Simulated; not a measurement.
## Electronic structure of NbAs in real space

```yaml
crystal:
  lattice:
    - [3.47348, 0.00000, 0.00000]
    - [0.00000, 3.47348, 0.00000]
    - [0.00000, 0.00000, 11.74916]
  atoms:
    - { symbol: Nb, position: [0.00000, 0.00000, 0.49890] }
    - { symbol: Nb, position: [0.50000, 0.50000, 0.99890] }
    - { symbol: Nb, position: [0.50000, 0.00000, 0.24890] }
    - { symbol: Nb, position: [0.00000, 0.50000, 0.74890] }
    - { symbol: As, position: [0.50000, 0.50000, 0.41710] }
    - { symbol: As, position: [0.00000, 0.00000, 0.91710] }
    - { symbol: As, position: [0.00000, 0.50000, 0.16710] }
    - { symbol: As, position: [0.50000, 0.00000, 0.66710] }
```

Space group I4₁md.

These are results of DFT PBE, scalar-relativistic, plane waves, PAW, not measurements.

In a PAW calculation such maps are meaningful between the atoms, not at the nuclei.

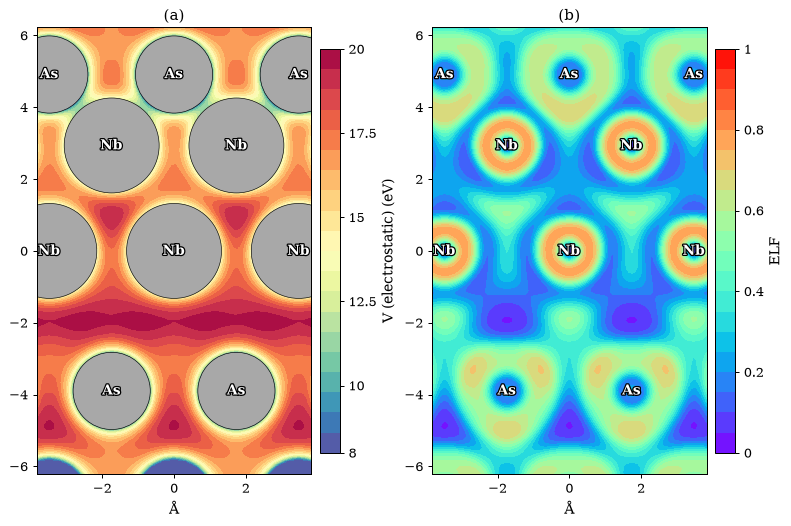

Figure 1. (a) electrostatic potential energy of an electron; (b) electron localisation function on the (100) plane of the conventional cell. Grey discs cover the atomic cores in the potential map.

### Interpret the plot.

- The section cuts through Nb and As sites.
- Nb–As (2.63 Å): the ELF is about 0.40 at the midpoint.
- The features right at Nb lie inside the PAW spheres, where the map follows smoothed inner orbitals and isn't to be read closely.
- Outside the cores the potential energy rises away from the atoms and is highest about 2.1 Å from the nearest atoms; its zero is arbitrary.

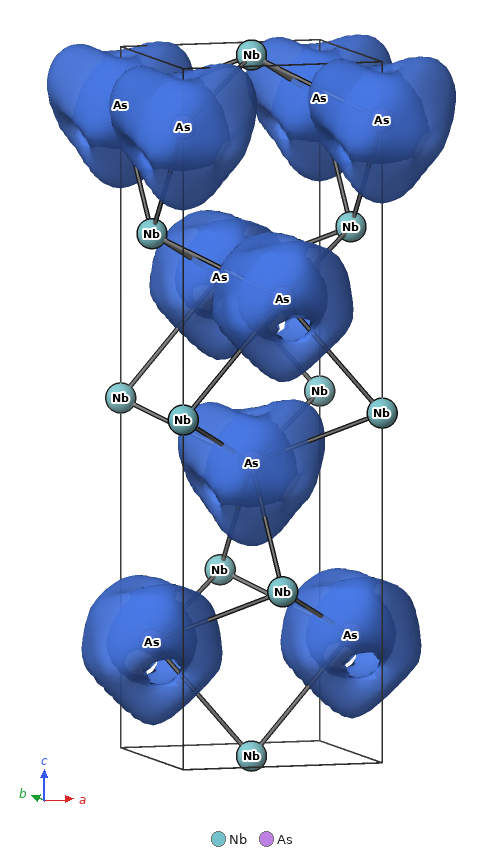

Figure 2. Isosurface of the electron localisation function at 0.6 (blue), seen slightly off an axis. Only the valence region is drawn (cores and ρ < 0.01 e/Å³ removed). Sticks mark near contacts.

### Identify the bonds, lone pairs and shells in this picture.

The ELF exceeds this value in four regions wrapped around As (the valence shell of each), counted in one cell of 8 atoms. Regions shared between cells count once.

### Metal or insulator at this level of theory?

It has no gap at the Fermi level at this level of theory.

Time and hardware: a run of the PBE cell relaxation behind this (4 atoms in its input) took 12 min of wall time on one thread of Arm Neoverse V1. Command: `dft run input.yaml --threads 1 --pin off --max-ram 2560MiB --backend cpu --events-out ev --progress --plain --runs-dir out`. The host was shared with other jobs. The program was a development build.
